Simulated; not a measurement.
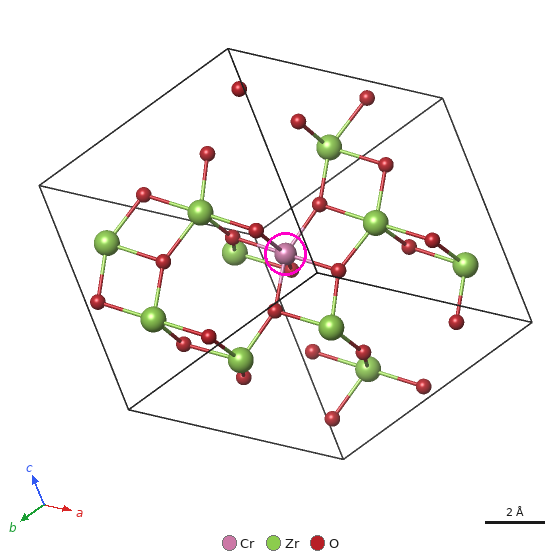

Structure drawing (ball-and-stick), viewed from a general direction. The supercell is drawn as a box. The host is ZrO$_{2}$, in a cell of 30 sites, and the cell carries a charge of -1. A ring marks the defect's site.

Which defect is modelled here, and what are its neighbours?

Chromium on a zirconium site (a substitutional impurity). It is bonded to six O at about 2.0 Å. Not all metal-metal contacts are counted.

Setup: DFT PBE, scalar-relativistic, plane waves, PAW; E_cut = 420 eV, k-points on a 2×2×2 grid, Gaussian smearing of 0.01 eV, collinear spins.

Does the calculation give a net moment?

Yes, 3.0 μB in the cell.

The atoms were relaxed in the host's cell with the program, DFT PBE, scalar-relativistic, plane waves, PAW.

The PBE relaxation behind this (30 atoms in its input) needed 55 s of wall time on 4 threads of Arm Neoverse V1, with a peak memory of 1.7 GiB. The machine was shared with other jobs. The program was a development build.
